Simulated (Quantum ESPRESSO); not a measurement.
## Electronic-structure run, with input and output: Gd (part 2 of 2)

The same run, continued: Gd (Im-3m, 1 atom in the cell); Kohn-Sham DFT of a periodic cell, PBEsol, SSSP 1.3 efficiency PBE, spin-polarised (Quantum ESPRESSO 7.5); cutoff 748.31 eV, 9×9×9 k-mesh, fermi-dirac of 0.05 eV, collinear spins. The structure derives from an entry of the Crystallography Open Database.

Geometry of the input (Å; fractional positions):
```
-2.0250  2.0250  2.0250
2.0250  -2.0250  2.0250
2.0250  2.0250  -2.0250
Gd 0.0000  0.0000  0.0000
```

**What the program printed, continued**
```
          k = 0.1925 0.1925 0.0000 (  1531 PWs)   bands (ev):

   -33.2365 -10.5906 -10.3869 -10.2938   7.3631   7.3824   7.3889   7.4410
     7.4475   7.4700   7.4927   8.2446  12.5654  12.7624  14.7325  15.0984
    15.6458  22.8889

          k = 0.2887 0.2887 0.0000 (  1563 PWs)   bands (ev):

   -33.2141 -10.8205 -10.4623 -10.2950   7.3657   7.4011   7.4026   7.4240
     7.4408   7.4697   7.4930   9.2189  12.0634  12.4927  15.3750  15.8820
    16.2893  21.6405

          k = 0.3849 0.3849 0.0000 (  1552 PWs)   bands (ev):

   -33.1994 -10.9648 -10.5107 -10.2958   7.3631   7.3810   7.3917   7.4491
     7.4674   7.4744   7.4939   9.6005  11.7694  13.0045  15.4660  16.1591
    17.8526  20.6015

          k = 0.1925 0.0962 0.0962 (  1530 PWs)   bands (ev):

   -33.2424 -10.5245 -10.3503 -10.3132   7.3627   7.3760   7.3776   7.4442
     7.4645   7.4715   7.4880   7.9778  12.7824  12.8233  14.4404  14.9066
    15.7390  23.3287

          k = 0.2887 0.1925 0.0962 (  1551 PWs)   bands (ev):

   -33.2214 -10.7266 -10.4322 -10.3224   7.3717   7.3980   7.4071   7.4106
     7.4458   7.4663   7.4848   9.0016  12.2476  12.3855  14.9749  15.7928
    15.9874  22.2852

          k = 0.3849 0.2887 0.0962 (  1541 PWs)   bands (ev):

   -33.2029 -10.8936 -10.5118 -10.3255   7.3717   7.3832   7.4000   7.4390
     7.4560   7.4689   7.4847   9.7535  11.8890  12.4475  15.3079  16.1484
    17.4356  20.7803

          k = 0.4811 0.3849 0.0962 (  1550 PWs)   bands (ev):

   -33.1955 -10.9576 -10.5435 -10.3265   7.3696   7.3752   7.3926   7.4534
     7.4700   7.4725   7.4834   9.8920  11.7643  12.8565  15.3224  16.3211
    18.4316  19.9212

          k = 0.3849 0.1925 0.1925 (  1550 PWs)   bands (ev):

   -33.2042 -10.8354 -10.5260 -10.3559   7.3821   7.3857   7.3996   7.4377
     7.4474   7.4625   7.4766   9.9845  11.7897  12.2123  15.1052  16.1363
    17.3808  20.8803

          k = 0.4811 0.2887 0.1925 (  1544 PWs)   bands (ev):

   -33.1930 -10.8789 -10.6235 -10.3675   7.3708   7.3877   7.3981   7.4504
     7.4580   7.4669   7.4718  10.5205  11.7203  12.2406  15.3968  16.1670
    18.9589  19.2650

          k = 0.5774 0.2887 0.2887 (  1538 PWs)   bands (ev):

   -33.1891 -10.7726 -10.7726 -10.3805   7.3673   7.3981   7.3981   7.4531
     7.4555   7.4555   7.4756  11.0286  11.8051  11.8051  15.9071  15.9071
    18.2351  20.6307

          k = 0.1925 0.1925 0.1925 (  1544 PWs)   bands (ev):

   -33.2268 -10.6944 -10.3589 -10.3589   7.3801   7.3928   7.3928   7.4081
     7.4680   7.4680   7.4751   8.8208  12.2470  12.2470  15.5292  15.5292
    15.7821  23.8263

          k = 0.2887 0.2887 0.1925 (  1544 PWs)   bands (ev):

   -33.2089 -10.8295 -10.4655 -10.3687   7.3833   7.3879   7.4105   7.4177
     7.4538   7.4697   7.4753   9.8687  11.8340  11.9524  15.6449  15.9723
    17.4043  21.3349

          k = 0.3849 0.3849 0.1925 (  1556 PWs)   bands (ev):

   -33.1973 -10.8959 -10.5549 -10.3752   7.3749   7.3855   7.4029   7.4447
     7.4643   7.4683   7.4750  10.3096  11.6268  12.4393  15.7627  16.2253
    18.7608  19.3531

          k =-0.0000-0.0000 0.1925 (  1521 PWs)   bands (ev):

   -33.2485 -10.4049 -10.3469 -10.3469   7.3559   7.3705   7.3705   7.4573
     7.4743   7.4743   7.4816   7.6774  13.2356  13.2356  13.6840  14.4608
    15.9544  23.7378

          k = 0.3849 0.2887 0.2887 (  1550 PWs)   bands (ev):

   -33.1979 -10.8436 -10.5569 -10.4272   7.3749   7.4055   7.4106   7.4349
     7.4477   7.4682   7.4692  10.8023  11.6326  11.8292  15.9164  16.1903
    18.8520  19.2647

          k = 0.4811 0.3849 0.2887 (  1553 PWs)   bands (ev):

   -33.1936 -10.8073 -10.6446 -10.4412   7.3765   7.4059   7.4088   7.4509
     7.4510   7.4568   7.4668  10.9989  11.6248  12.1253  16.0268  16.2644
    17.9317  19.9912

          k = 0.0000-0.0962 0.2887 (  1536 PWs)   bands (ev):

   -33.2295 -10.5886 -10.4158 -10.3601   7.3656   7.3928   7.3961   7.4377
     7.4381   7.4651   7.4769   8.5559  12.8246  12.8724  14.1162  14.6175
    16.1986  22.8154

          k =-0.0000-0.1925 0.3849 (  1539 PWs)   bands (ev):

   -33.2078 -10.8052 -10.4926 -10.3576   7.3715   7.3976   7.4029   7.4295
     7.4395   7.4617   7.4772   9.5296  12.2754  12.4119  14.5837  16.1712
    16.2493  21.4189

          k = 0.0962-0.0962 0.3849 (  1540 PWs)   bands (ev):

   -33.2098 -10.7301 -10.4986 -10.3990   7.3778   7.4003   7.4039   7.4261
     7.4335   7.4581   7.4680   9.4980  12.1817  12.8374  14.0937  15.6357
    16.3178  21.7637

          k = 0.0000-0.2887 0.4811 (  1547 PWs)   bands (ev):

   -33.1936 -10.9421 -10.5419 -10.3554   7.3692   7.3763   7.3932   7.4536
     7.4612   7.4699   7.4758   9.9291  12.1367  12.4746  14.7227  16.5899
    17.7578  20.4992

          k = 0.0962-0.1925 0.4811 (  1541 PWs)   bands (ev):

   -33.1924 -10.8622 -10.5868 -10.4037   7.3752   7.3828   7.3968   7.4427
     7.4551   7.4604   7.4661  10.2892  11.7737  12.5652  14.5490  16.1099
    17.5041  20.7821

          k =-0.7698-0.2887-0.2887 (  1541 PWs)   bands (ev):

   -33.1855 -10.9141 -10.6227 -10.4032   7.3658   7.3804   7.3942   7.4526
     7.4577   7.4611   7.4763  10.4533  12.0329  12.2342  14.5499  16.6777
    18.6484  19.6821

          k =-0.6736-0.1925-0.2887 (  1539 PWs)   bands (ev):

   -33.1823 -10.8467 -10.7190 -10.4151   7.3613   7.3941   7.3941   7.4369
     7.4556   7.4612   7.4799  11.0996  11.4233  12.0778  15.2608  15.9789
    19.1418  19.4581

          k = 0.3849 0.3849 0.3849 (  1550 PWs)   bands (ev):

   -33.1938 -10.7504 -10.5770 -10.5770   7.3829   7.4273   7.4273   7.4303
     7.4358   7.4577   7.4577  11.6130  11.6130  11.6859  16.2923  16.2923
    17.4081  20.4221

          k = 0.0000 0.0000 0.3849 (  1545 PWs)   bands (ev):

   -33.2120 -10.6188 -10.4878 -10.4878   7.3785   7.4142   7.4142   7.4157
     7.4165   7.4588   7.4588   9.3433  12.5991  13.4295  13.4295  14.7078
    16.3125  22.1868

          k =-0.0000-0.0962 0.4811 (  1536 PWs)   bands (ev):

   -33.1920 -10.7682 -10.5682 -10.5102   7.3817   7.3913   7.4007   7.4322
     7.4349   7.4594   7.4605  10.2076  11.7422  13.3601  13.9513  15.9475
    16.1251  21.9547

          k = 0.0000-0.1925 0.5774 (  1529 PWs)   bands (ev):

   -33.1789 -10.8840 -10.6197 -10.5026   7.3616   7.3857   7.3972   7.4394
     7.4487   7.4686   7.4737  10.5794  11.5144  13.1780  13.9127  17.0932
    17.5301  20.4694

          k = 0.0962-0.0962 0.5774 (  1545 PWs)   bands (ev):

   -33.1762 -10.8250 -10.6713 -10.5373   7.3588   7.3935   7.4032   7.4250
     7.4471   7.4680   7.4748  10.7724  11.1687  13.2356  14.6659  15.9883
    17.4921  20.9978

          k =-0.7698-0.1925-0.1925 (  1554 PWs)   bands (ev):

   -33.1700 -10.8464 -10.7244 -10.5353   7.3500   7.3965   7.3989   7.4215
     7.4566   7.4688   7.4861  10.8476  11.1242  12.9237  15.0053  16.6595
    19.0345  19.3778

          k =-0.0000-0.0000 0.5774 (  1549 PWs)   bands (ev):

   -33.1739 -10.7508 -10.6523 -10.6523   7.3572   7.3941   7.4219   7.4219
     7.4278   7.4722   7.4722  10.6078  11.0863  14.4291  14.4291  15.8722
    16.1166  22.7185

          k = 0.0000-0.0962 0.6736 (  1556 PWs)   bands (ev):

   -33.1620 -10.8170 -10.7063 -10.6639   7.3407   7.3963   7.4075   7.4172
     7.4586   7.4831   7.4833  10.5971  10.7015  14.6620  14.7335  17.1970
    17.2995  20.2697

          k =-0.7698-0.0962-0.0962 (  1542 PWs)   bands (ev):

   -33.1564 -10.7859 -10.7859 -10.6747   7.3332   7.4052   7.4052   7.4071
     7.4777   7.4777   7.4935  10.4826  10.4826  14.5806  16.4707  16.4707
    19.1987  19.2274

          k = 0.0000 0.0000 0.7698 (  1537 PWs)   bands (ev):

   -33.1510 -10.7770 -10.7618 -10.7618   7.3263   7.4024   7.4082   7.4082
     7.4851   7.4929   7.4929  10.2534  10.2662  16.3813  16.3813  17.2985
    17.4187  19.2601

 ------ SPIN DOWN ----------

          k = 0.0000 0.0000 0.0000 (  1505 PWs)   bands (ev):

   -30.0681  -7.8281  -7.8281  -7.8281   7.8648  12.4506  12.4506  12.4506
    12.7516  12.7516  12.7516  12.8408  14.5459  14.5459  14.5459  16.6755
    16.6755  23.5139

          k = 0.0962 0.0962 0.0000 (  1521 PWs)   bands (ev):

   -30.0584  -7.9344  -7.8601  -7.8290   8.2273  12.4310  12.4556  12.4575
    12.7236  12.7292  12.7400  12.8014  14.3166  14.4647  14.9711  16.3678
    16.7061  23.8278

          k = 0.1925 0.1925 0.0000 (  1531 PWs)   bands (ev):

   -30.0338  -8.1928  -7.9400  -7.8312   9.1626  12.3830  12.4641  12.4816
    12.6566  12.6694  12.7216  12.7842  13.8040  14.0412  16.1081  16.2981
    16.8399  23.9323

          k = 0.2887 0.2887 0.0000 (  1563 PWs)   bands (ev):

   -30.0057  -8.4700  -8.0288  -7.8339  10.1389  12.4144  12.4642  12.5357
    12.6038  12.6427  12.7213  12.7837  13.2843  13.7459  16.6220  17.1233
    17.7414  22.6396

          k = 0.3849 0.3849 0.0000 (  1552 PWs)   bands (ev):

   -29.9873  -8.6426  -8.0857  -7.8356  10.5070  12.4587  12.5010  12.5809
    12.6431  12.6890  12.7326  12.7849  12.9094  14.1388  16.7025  17.4425
    19.3899  21.5406

          k = 0.1925 0.0962 0.0962 (  1530 PWs)   bands (ev):

   -30.0413  -8.1118  -7.8975  -7.8539   8.8869  12.3958  12.4458  12.4858
    12.6660  12.7103  12.7184  12.7716  14.0360  14.0919  15.7912  16.0748
    16.9330  24.3000

          k = 0.2887 0.1925 0.0962 (  1551 PWs)   bands (ev):

   -30.0149  -8.3563  -7.9951  -7.8659   9.9271  12.3421  12.4524  12.5255
    12.6212  12.6577  12.7096  12.7595  13.5314  13.6732  16.2022  17.2049
    17.2349  23.3405

          k = 0.3849 0.2887 0.0962 (  1541 PWs)   bands (ev):

   -29.9916  -8.5570  -8.0892  -7.8708  10.6614  12.4017  12.4790  12.5903
    12.5956  12.6610  12.7209  12.7496  13.1404  13.6557  16.5587  17.4300
    18.9044  22.0271

          k = 0.4811 0.3849 0.0962 (  1550 PWs)   bands (ev):

   -29.9824  -8.6335  -8.1266  -7.8724  10.7954  12.4282  12.5027  12.5801
    12.6835  12.6928  12.7005  12.7336  12.9837  13.9836  16.5578  17.6187
    19.9650  21.3323

          k = 0.3849 0.1925 0.1925 (  1550 PWs)   bands (ev):

   -29.9934  -8.4862  -8.1099  -7.9059  10.8991  12.2646  12.4620  12.5818
    12.6161  12.6481  12.6861  12.7493  13.1668  13.4737  16.3688  17.4270
    18.8047  22.1302

          k = 0.4811 0.2887 0.1925 (  1544 PWs)   bands (ev):

   -29.9792  -8.5383  -8.2275  -7.9200  11.4058  12.3387  12.4741  12.5860
    12.6496  12.6851  12.6966  12.7600  13.0262  13.4166  16.6719  17.4754
    20.3387  20.6985

          k = 0.5774 0.2887 0.2887 (  1538 PWs)   bands (ev):

   -29.9743  -8.4095  -8.4095  -7.9350  11.8494  12.3990  12.3990  12.5715
    12.6826  12.6826  12.7361  12.8828  12.9891  12.9891  17.2208  17.2208
    19.5622  22.0443

          k = 0.1925 0.1925 0.1925 (  1544 PWs)   bands (ev):

   -30.0216  -8.3165  -7.9095  -7.9095   9.7441  12.3855  12.3855  12.5246
    12.6292  12.7064  12.7064  12.7525  13.5381  13.5381  16.7491  16.7491
    17.1844  24.7338

          k = 0.2887 0.2887 0.1925 (  1544 PWs)   bands (ev):

   -29.9991  -8.4793  -8.0376  -7.9231  10.7884  12.3714  12.3875  12.5721
    12.6300  12.6672  12.7114  12.7414  13.1247  13.2657  16.9070  17.2385
    18.8377  22.6704

          k = 0.3849 0.3849 0.1925 (  1556 PWs)   bands (ev):

   -29.9844  -8.5600  -8.1439  -7.9321  11.2248  12.3945  12.5088  12.6084
    12.6484  12.6962  12.7214  12.7376  12.8632  13.5931  17.0307  17.5209
    20.1721  20.7819

          k =-0.0000-0.0000 0.1925 (  1521 PWs)   bands (ev):

   -30.0490  -7.9690  -7.8928  -7.8928   8.5764  12.4060  12.4661  12.4661
    12.7009  12.7265  12.7265  12.7428  14.5081  14.5081  14.9887  15.5903
    17.1492  24.7110

          k = 0.3849 0.2887 0.2887 (  1550 PWs)   bands (ev):

   -29.9852  -8.4965  -8.1503  -7.9941  11.7005  12.3670  12.4389  12.6249
    12.6545  12.6854  12.6944  12.7271  12.9402  13.0685  17.2075  17.4854
    20.1151  20.7694

          k = 0.4811 0.3849 0.2887 (  1553 PWs)   bands (ev):

   -29.9797  -8.4536  -8.2561  -8.0114  11.9110  12.4184  12.5314  12.6095
    12.6871  12.6921  12.7100  12.7277  12.8538  13.2501  17.3217  17.5736
    19.2482  21.4077

          k = 0.0000-0.0962 0.2887 (  1536 PWs)   bands (ev):

   -30.0252  -8.1912  -7.9744  -7.9103   9.4800  12.3354  12.4875  12.4935
    12.6492  12.6493  12.7116  12.7298  14.1028  14.1565  15.3304  15.9933
    17.4546  23.7694

          k =-0.0000-0.1925 0.3849 (  1539 PWs)   bands (ev):

   -29.9980  -8.4510  -8.0650  -7.9086  10.4457  12.2966  12.5045  12.5413
    12.5938  12.6247  12.7220  12.7243  13.5750  13.6930  15.8350  17.5334
    17.6160  22.4748

          k = 0.0962-0.0962 0.3849 (  1540 PWs)   bands (ev):

   -30.0005  -8.3608  -8.0743  -7.9563  10.4261  12.2163  12.5034  12.5396
    12.5998  12.6161  12.6938  12.7262  13.5409  14.1311  15.3650  17.0411
    17.6181  22.7611

          k = 0.0000-0.2887 0.4811 (  1547 PWs)   bands (ev):

   -29.9801  -8.6140  -8.1231  -7.9066  10.8127  12.4056  12.4805  12.5677
    12.6015  12.6797  12.7078  12.7473  13.4035  13.6478  15.9546  17.8768
    19.2849  21.8752

          k = 0.0962-0.1925 0.4811 (  1541 PWs)   bands (ev):

   -29.9787  -8.5174  -8.1798  -7.9622  11.1685  12.1806  12.4758  12.5665
    12.5865  12.6401  12.7034  12.7528  13.1755  13.8444  15.8255  17.4242
    18.9445  22.0630

          k =-0.7698-0.2887-0.2887 (  1541 PWs)   bands (ev):

   -29.9700  -8.5786  -8.2226  -7.9617  11.2960  12.3727  12.3827  12.5519
    12.6075  12.6786  12.7172  12.7748  13.2460  13.5539  15.8179  18.0048
    20.1316  21.0719

          k =-0.6736-0.1925-0.2887 (  1539 PWs)   bands (ev):

   -29.9660  -8.4964  -8.3409  -7.9743  11.8571  12.0710  12.3552  12.5481
    12.6294  12.6579  12.7327  12.8446  12.9145  13.4311  16.5733  17.3014
    20.5336  20.8513

          k = 0.3849 0.3849 0.3849 (  1550 PWs)   bands (ev):

   -29.9799  -8.3853  -8.1764  -8.1764  12.4203  12.4649  12.4649  12.6277
    12.6537  12.7005  12.7005  12.8371  12.8371  12.8847  17.6024  17.6024
    18.6938  21.8126

          k = 0.0000 0.0000 0.3849 (  1545 PWs)   bands (ev):

   -30.0034  -8.2305  -8.0601  -8.0601  10.2805  12.2076  12.5228  12.5228
    12.6018  12.6052  12.6981  12.6981  13.8999  14.7458  14.7458  16.1027
    17.6108  23.0683

          k =-0.0000-0.0962 0.4811 (  1536 PWs)   bands (ev):

   -29.9784  -8.4052  -8.1553  -8.0892  11.1254  12.0084  12.5165  12.5498
    12.5641  12.5878  12.7077  12.7177  13.2669  14.6768  15.2515  17.3821
    17.4054  23.0373

          k = 0.0000-0.1925 0.5774 (  1529 PWs)   bands (ev):

   -29.9620  -8.5407  -8.2161  -8.0810  11.3892  12.1017  12.4333  12.5325
    12.5776  12.6446  12.7224  12.7782  13.0034  14.4881  15.2065  18.3694
    19.0334  21.8529

          k = 0.0962-0.0962 0.5774 (  1545 PWs)   bands (ev):

   -29.9588  -8.4694  -8.2797  -8.1200  11.6365  11.7424  12.4516  12.5327
    12.5809  12.6088  12.7294  12.7545  12.9697  14.5600  15.9826  17.3039
    18.9122  22.3222

          k =-0.7698-0.1925-0.1925 (  1554 PWs)   bands (ev):

   -29.9510  -8.4928  -8.3439  -8.1171  11.5874  11.8614  12.4005  12.5239
    12.5920  12.6267  12.7478  12.8217  12.8393  14.2857  16.3220  18.0094
    20.4478  20.7384

          k =-0.0000-0.0000 0.5774 (  1549 PWs)   bands (ev):

   -29.9559  -8.3827  -8.2552  -8.2552  11.5116  11.6161  12.5180  12.5276
    12.5648  12.5648  12.7294  12.7294  13.0011  15.7489  15.7489  17.1214
    17.5614  24.1283

          k = 0.0000-0.0962 0.6736 (  1556 PWs)   bands (ev):

   -29.9412  -8.4557  -8.3191  -8.2707  11.3416  11.4910  12.5079  12.5104
    12.5703  12.5942  12.7495  12.7692  12.8482  15.9694  16.0621  18.4488
    18.7798  21.6414

          k =-0.7698-0.0962-0.0962 (  1542 PWs)   bands (ev):

   -29.9343  -8.4157  -8.4157  -8.2818  11.2651  11.2651  12.5016  12.5237
    12.5831  12.5831  12.7698  12.7874  12.7874  15.8971  17.8203  17.8203
    20.5413  20.5965

          k = 0.0000 0.0000 0.7698 (  1537 PWs)   bands (ev):

   -29.9276  -8.4045  -8.3848  -8.3848  11.0379  11.0845  12.4987  12.5632
    12.5688  12.5688  12.7684  12.7684  12.7918  17.7287  17.7287  18.6327
    18.7764  20.6159

     the Fermi energy is    12.0754 ev

!    total energy              =    -676.37505358 Ry
     total all-electron energy =      -676.375054 Ry
     estimated scf accuracy    <          8.0E-12 Ry
     smearing contrib. (-TS)   =      -0.00107530 Ry
     internal energy E=F+TS    =    -676.37397828 Ry

     The total energy is F=E-TS. E is the sum of the following terms:
     one-electron contribution =    -104.80232487 Ry
     hartree contribution      =      64.04109766 Ry
     xc contribution           =     -23.38599108 Ry
     ewald contribution        =    -154.06395253 Ry
     one-center paw contrib.   =    -458.16280745 Ry

     total magnetization       =     7.64 Bohr mag/cell
     absolute magnetization    =     7.64 Bohr mag/cell

     convergence has been achieved in  19 iterations

     Forces acting on atoms (cartesian axes, Ry/au):

     atom    1 type  1   force =     0.00000000    0.00000000    0.00000000

     Total force =     0.000000     Total SCF correction =     0.000000

     Computing stress (Cartesian axis) and pressure

          total   stress  (Ry/bohr**3)                   (kbar)     P=      -24.49
  -0.00016646  -0.00000000  -0.00000000          -24.49       -0.00       -0.00
  -0.00000000  -0.00016646  -0.00000000           -0.00      -24.49       -0.00
  -0.00000000  -0.00000000  -0.00016646           -0.00       -0.00      -24.49

=------------------------------------------------------------------------------=
   JOB DONE.
=------------------------------------------------------------------------------=
```

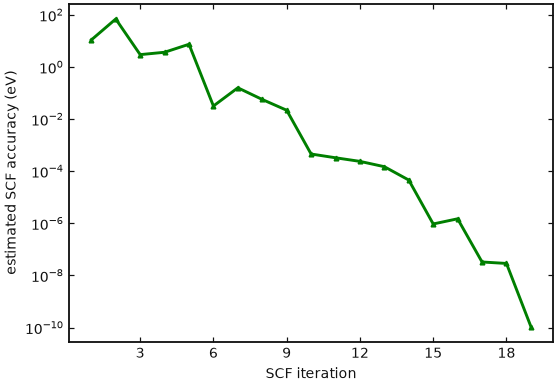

*Convergence of the self-consistent field: estimated SCF accuracy against the iteration.*

The field takes 19 iterations in all.

Cost: the PBEsol band structure behind this took 62 s (wall time) on 2 MPI ranks of Intel Xeon Platinum 8488C (Sapphire Rapids). The host was shared with other jobs, which can slow a run.
